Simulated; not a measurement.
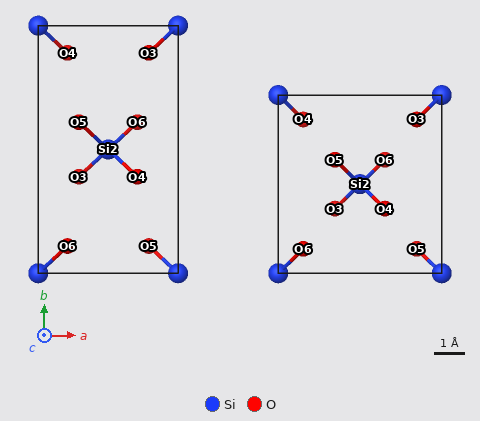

Two geometries of a crystal of SiO₂ (set up in Ibam) (coarse preliminary run), drawn at one scale. One is the start of a relaxation, the other its converged end. A ball-and-stick model of the conventional cell (2 times the calculation's cell), seen along the c axis. Lengths and directions refer to the drawn axes.

Theory: DFT PBEsol, scalar-relativistic, plane waves, PAW. Settings: plane-wave cutoff 420 eV; k-point mesh 6 × 6 × 6; occupations gaussian; smearing width 0.1 eV; no spin polarisation; cell and atoms relaxed; force threshold 0.05 eV/Å; at most 80 steps.

Q: Which one is relaxed?

A: The right one is the relaxed one. The largest moves relative to the cell, 0.35 Å, are those of O atoms. Si stays in place. The volume changes by −23.3 %, with a 4.720 → 5.518 Å (+16.9 %), b 8.360 → 6.016 Å (−28.0 %), c 5.160 → 4.706 Å (−8.8 %). Among the contacts that change: Si–Si 2.580 → 2.353 Å, O–Si 1.866 → 1.666 Å. Among the angles between lasting bonds that change: O–Si–O 116.2° → 119.1°, O–Si–O 92.5° → 90.2°, Si–O–Si 87.5° → 89.8°. The space group stays Ibam (No. 72). Over 12 accepted moves (15 points after the start) the energy falls by 585 meV per atom. The largest force component goes from 3.6 to 0.0038 eV/Å. The pressure goes from −27.22 to 0.09 GPa. At 3 points the geometry stayed and the basis and grid were re-selected for the new cell (energy shift of 1.7 meV per atom at most each time). The run took roughly 70 core-seconds on a shared host.
